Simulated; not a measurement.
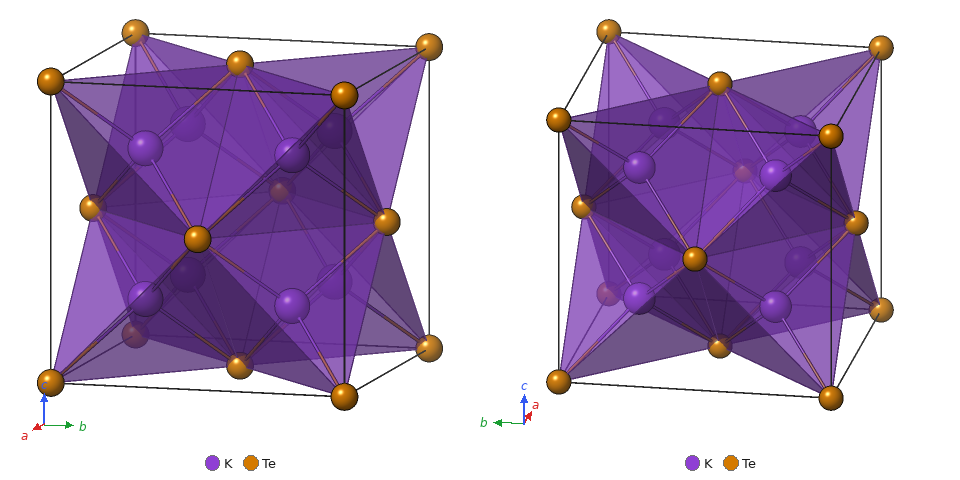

Polyhedra are drawn about K (bonds: K–Te below 4 Å); other atoms are plain spheres. Two views of the same piece.

The compound is K2Te (space group Fm-3m, No. 225), taken as coordinates from a relaxation with DFT PBE, scalar-relativistic, plane waves, PAW.

Sharing among the drawn polyhedra:

```tsv
site	polyhedron	corner-sharing neighbours	edge-sharing	face-sharing	bond (Å)
K	KTe4 tetrahedron	16	6	0	3.56
```

They form a three-dimensional framework of corner- and edge-sharing tetrahedra.

Time and hardware: the PBE cell relaxation behind this (3 atoms in its input) needed 24 s of wall time on one thread of Arm Neoverse N1. The host was shared, and the program was a development build.
